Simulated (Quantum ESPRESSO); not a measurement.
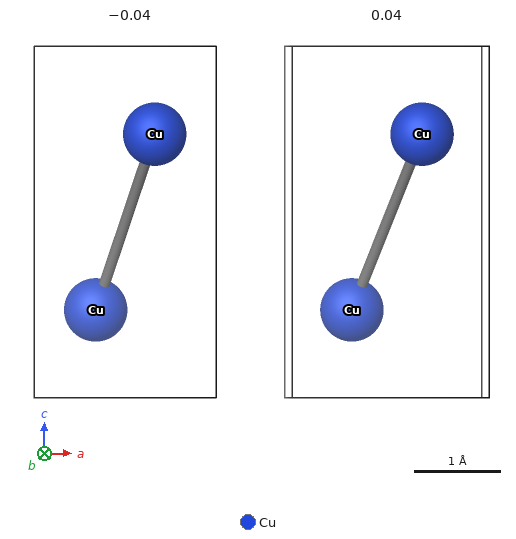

Solid Cu (set up in Cmcm), held at several strains, with the atoms relaxed (per unit of the tabulated number the cell is strained by 1.0 along a). The picture shows the first and the last member. Style: ball-and-stick. Shown: the cell of the calculation, along the b axis.

Computed with Quantum ESPRESSO 7.5: PBEsol, GBRV 1.5 PBEsol. Set-up: plane-wave cutoff 761.9 eV; k-point mesh 10 × 10 × 6; occupations fermi-dirac; smearing width 0.05 eV; no spin polarisation.

```csv
strain,energy (meV/atom)
−0.04,11.42
−0.02,?
−0.01,0.26
0,0.00
0.01,1.30
0.02,4.01
0.04,13.12
```

### Estimate the missing row from the others, and compare with the calculation.

A parabola through three neighbouring rows (−0.04, −0.01, 0) gives, with Lagrange weights, (0.1667)(11.42) + (1.3333)(0.26) + (−0.5000)(0.00) = 2.25 meV/atom. The calculation gives 2.15 meV/atom. The estimate is 0.10 meV/atom too high. From the first member to the last: Cu–Cu 2.433 → 2.635 Å, Cu–Cu 2.509 → 2.560 Å, Cu–Cu 2.510 → 2.536 Å.

The whole series:

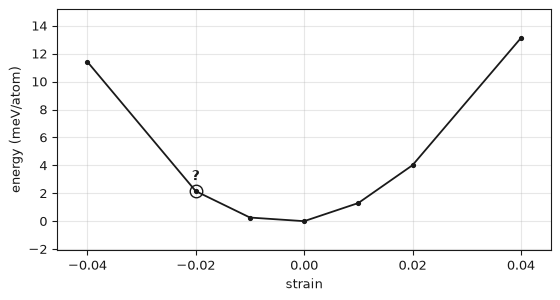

Whether another phase lies lower wasn't checked.

Time and hardware: 7 timed runs behind this (PBEsol relaxation; inputs of 2 atoms) took 53 s to 6 min of wall time each (median 4.9 min), on 2 MPI ranks of Arm Neoverse N1. Launch command: `OMP_NUM_THREADS=1 mpirun -n 2 pw.x -nk 2 -in pw.in > pw.out`. The hosts were shared, so the times are rough.
